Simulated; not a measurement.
System: Al₃Cu, space group P4/mmm (No. 123).

Structure:
```yaml
crystal:
  lattice:
    - [0.00000, -2.77378, 0.00000]
    - [0.00000, 0.00000, -7.59186]
    - [8.32134, 0.00000, 0.00000]
  atoms:
    - { symbol: Al, position: [0.00000, 0.50000, 0.24998] }
    - { symbol: Al, position: [0.00000, 0.50000, 0.58332] }
    - { symbol: Al, position: [0.00000, 0.50000, 0.91665] }
    - { symbol: Al, position: [0.50000, 0.77736, 0.08332] }
    - { symbol: Al, position: [0.50000, 0.77736, 0.41665] }
    - { symbol: Al, position: [0.50000, 0.77736, 0.74998] }
    - { symbol: Al, position: [0.50000, 0.22264, 0.08332] }
    - { symbol: Al, position: [0.50000, 0.22264, 0.41665] }
    - { symbol: Al, position: [0.50000, 0.22264, 0.74998] }
    - { symbol: Cu, position: [0.00000, 0.00000, 0.91665] }
    - { symbol: Cu, position: [0.00000, 0.00000, 0.24998] }
    - { symbol: Cu, position: [0.00000, 0.00000, 0.58332] }
```

Calculation: rigid opening of a crystal across a plane by lengthening cell vector c along the normal, one cut a cell, unrelaxed, by plane-wave density functional theory with PAW datasets, free energies less that of the undisturbed cell; scalar-relativistic. Level: r2SCAN, no spin polarisation.

```json
{"setting": "wave cutoff", "value": "500 eV"}
{"setting": "k mesh", "value": "17×6×6"}
{"setting": "occupations", "value": "Gaussian"}
{"setting": "smearing width", "value": "0.15 eV"}
{"setting": "k shift", "value": "(0, 0, 0) (mesh steps)"}
{"setting": "start", "value": "relaxed"}
{"setting": "height of the cut", "value": "0 (fraction of cell vector c)"}
```

What does the calculation give for the separation energy against opening? The opening takes the values 0.0, 0.5, 1.0, 2.0, 3.0 Å.

The separation energy rises from 0.0 mJ/m² at opening 0.0 Å to 2516.6 mJ/m² at 3.0 Å.

```csv
opening (Å),separation energy (mJ/m²)
0.0,0.0
0.5,543.4
1.0,1267.2
2.0,2166.9
3.0,2516.6
```

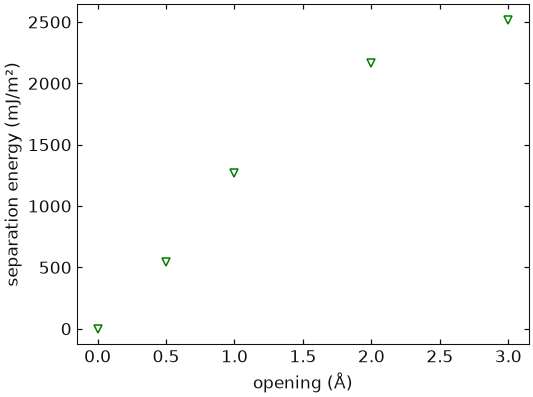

Run times: 5 of the runs behind this (r2SCAN single point; inputs of 12 atoms) took 90 s to 3.7 min of wall time each (median 3 min), on 2 threads of virtual AMD Turin (Zen 5). Launch command: `dft run input.yaml --threads 2 --pin off --max-ram 5120MiB --backend cpu --events-out ev --progress --plain --runs-dir out`. The hosts were shared, so the times are rough. The program was a development build.
